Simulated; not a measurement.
Consider MnAlGe.

Space group P4/nmm; not relaxed (largest force 0.9 eV/Å); spin-polarised. Net moment 3.5 μB in the 6-atom cell of the calculation; not all magnetic orders were tried.

```cif
data_structure
_symmetry_space_group_name_H-M 'P 1'
_symmetry_Int_Tables_number 1
_cell_length_a 3.9140
_cell_length_b 3.9140
_cell_length_c 5.9330
_cell_angle_alpha 90.000
_cell_angle_beta 90.000
_cell_angle_gamma 90.000
_cell_volume 90.89
loop_
_atom_site_label
_atom_site_type_symbol
_atom_site_fract_x
_atom_site_fract_y
_atom_site_fract_z
_atom_site_occupancy
Mn1 Mn 0.00000 0.00000 0.00000 1
Mn2 Mn 0.50000 0.50000 0.00000 1
Al1 Al 0.50000 0.00000 0.72700 1
Al2 Al 0.00000 0.50000 0.27300 1
Ge1 Ge 0.50000 0.00000 0.28000 1
Ge2 Ge 0.00000 0.50000 0.72000 1
```

All numbers below come from DFT PBE, scalar-relativistic, plane waves, PAW.

Q: What makes up the frontier states of this crystal?

A: The calculation finds no gap at the Fermi level. The states at the Fermi level: Mn 3d (75 %), Al 3p (10 %) and Ge 4p (10 %) by Löwdin projection on a minimal orbital set; in space Mn about 75 %, Ge about 15 % and Al about 10 %.

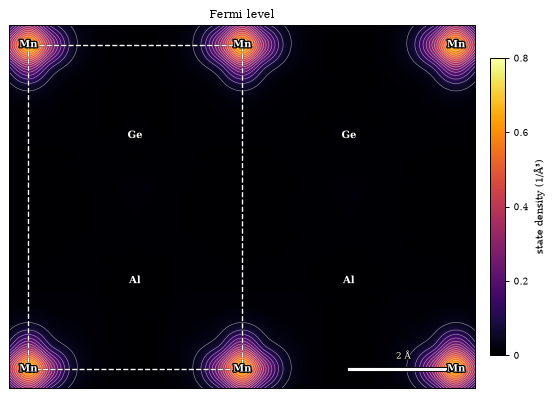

Computed densities of these states (window −0.25 to +0.25 eV about the Fermi level) on the (100) plane of the conventional cell.

In a PAW calculation such maps are meaningful between the atoms, not at the nuclei.

Run times: of two timed runs behind this (inputs of 6 atoms), the shorter needed 34 s of wall time and the longer 1.9 min, on 2 threads of Arm Neoverse N1. Launch command: `dft run input.yaml --threads 2 --pin off --max-ram 4096MiB --backend cpu --events-out ev --progress --plain --runs-dir out`. The hosts were shared, so the times are rough. The program was a development build.
